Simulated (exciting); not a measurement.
# A series of single points on Ir

System: Ir (P6₃/mmc, 2 atoms in the cell).
Method: Kohn-Sham DFT of a periodic cell, PBEsol, all-electron LAPW+lo, shipped species files, no spin polarisation (exciting sodium).

The 7 runs differ only in the geometry, by an even scaling of the cell at fixed fractional positions. The structure derives from a Materials Project entry.

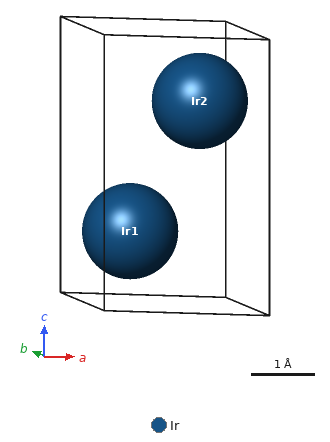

Figure 1. The structure of run 4 (spheres-only view of the cell of the calculation, seen slightly off an axis; atoms are numbered from 1 in the order of the input).

**Input of run 4**
```
<input>
  <title>Ir</title>
  <structure speciespath="./" tshift="false">
    <crystal scale="1">
      <basevect>5.199350686143 0.000000000000 0.000000000000</basevect>
      <basevect>-2.599675343072 4.502769777319 0.000000000000</basevect>
      <basevect>0.000000000000 0.000000000000 8.432505988656</basevect>
    </crystal>
    <species speciesfile="Ir.xml" rmt="2.3">
      <atom coord="0.333333333300 0.666666666700 0.250000000000"/>
      <atom coord="0.666666666700 0.333333333300 0.750000000000"/>
    </species>
  </structure>
  <groundstate do="fromscratch" ngridk="11 11 6" rgkmax="9" gmaxvr="14" lmaxapw="10" lmaxmat="10" lmaxvr="8" xctype="GGA_PBE_SOL" stype="Fermi Dirac" swidth="0.00183747" nempty="18" ValenceRelativity="iora*" epsengy="1e-05" epspot="1e-05" maxscl="60" tforce="true" outputlevel="normal"/>
  <properties>
    <chargedensityplot>
      <plot3d>
        <box grid="14 14 23">
          <origin coord="0 0 0"/>
          <point coord="1 0 0"/>
          <point coord="0 1 0"/>
          <point coord="0 0 1"/>
        </box>
      </plot3d>
    </chargedensityplot>
    <elfplot>
      <plot3d>
        <box grid="14 14 23">
          <origin coord="0 0 0"/>
          <point coord="1 0 0"/>
          <point coord="0 1 0"/>
          <point coord="0 0 1"/>
        </box>
      </plot3d>
    </elfplot>
    <exccplot>
      <plot3d>
        <box grid="14 14 23">
          <origin coord="0 0 0"/>
          <point coord="1 0 0"/>
          <point coord="0 1 0"/>
          <point coord="0 0 1"/>
        </box>
      </plot3d>
    </exccplot>
  </properties>
</input>
```

Command:
```bash
OMP_NUM_THREADS=1 exciting_smp
```

Lattice vectors (Å) and fractional positions of run 4:
```
   2.751378    0.000000    0.000000
  -1.375689    2.382763    0.000000
   0.000000    0.000000    4.462290
Ir  0.333333  0.666667  0.250000
Ir  0.666667  0.333333  0.750000
```

Run 6 has the same physical settings and fractional positions; its lattice vectors (Å) are:
```
   2.787584    0.000000    0.000000
  -1.393792    2.414119    0.000000
   0.000000    0.000000    4.521011
```

**Results, with one run withheld**

```tsv
run	volume per atom (Å³)	free energy per atom, from the lowest run given (meV)
1	13.749	15.58
2	14.042	0.53
3	14.335	0.00
4	14.627	18.70
5	14.920	45.30
6	15.212	?
7	15.505	128.66
```

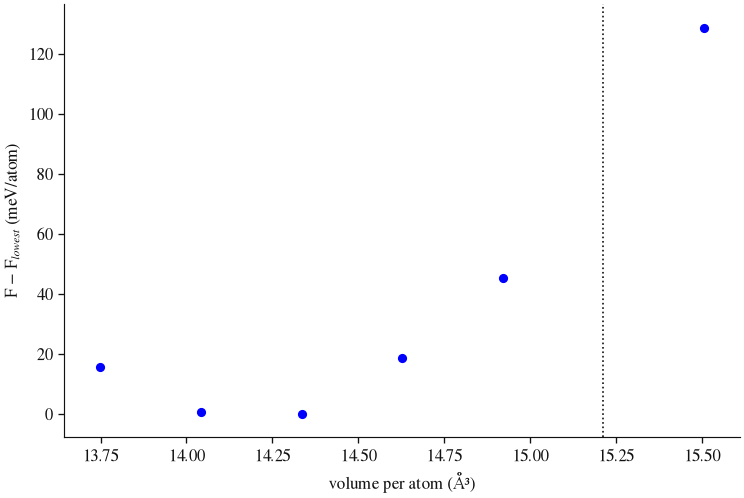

Figure 2. Free energy per atom of the runs given; the dotted line marks run 6.

Fit the runs given and predict run 6.

A cubic polynomial in V^(−2/3) (the Birch–Murnaghan form), fitted to the 6 runs given, misses them by at most 1.40 meV per atom. With x = V^(−2/3) − 0.16809 Å⁻², it reads F = 9.5664 − 7801 x + 1.3172e+06 x² + 1.86e+07 x³ (meV per atom). At run 6 it gives 83.27 meV per atom, and the run itself gives 81.48. The fit has its minimum at 14.156 Å³ per atom, where V d²F/dV² gives 433 GPa. Cell shape and fractional positions are held, so this is the stiffness under even scaling; the relaxed bulk modulus wasn't computed.

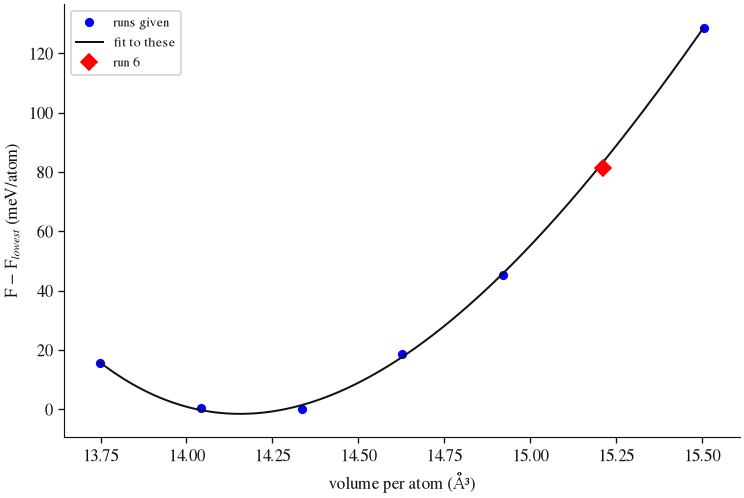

Figure 3. The fit and the withheld run.

**Some lines of the output (run 6)**
```
[...]
 Fermi energy                               :         0.51786955
 DOS at Fermi energy (states/Ha/cell)       :        92.90055602
 Absolute change in total energy   (target) :  0.692742E-03  ( 0.100000E-04)
 Total energy                               :    -35706.18647096
 DOS at Fermi energy (states/Ha/cell)       :        92.90056941
 Absolute change in total energy   (target) :  0.196828E-04  ( 0.100000E-04)
 Total energy                               :    -35706.18646235
 DOS at Fermi energy (states/Ha/cell)       :        92.90056407
 Absolute change in total energy   (target) :  0.860979E-05  ( 0.100000E-04)
 Total energy                               :    -35706.18645647
 DOS at Fermi energy (states/Ha/cell)       :        92.90056571
 Absolute change in total energy   (target) :  0.588549E-05  ( 0.100000E-04)
 Total energy                               :    -35706.18645607
 DOS at Fermi energy (states/Ha/cell)       :        92.90056278
```

Notes: Spin–orbit coupling is left out, which matters for Ir.

Wall time of the runs with 2 atoms in the input: PBEsol equation of state (6 runs), 71 to 96 s each; PBEsol single point, 1.9 min. They ran on one thread of Intel Xeon 6975P-C (Granite Rapids). The times give a sense of scale, and aren't a controlled comparison. The hosts were shared with other jobs.
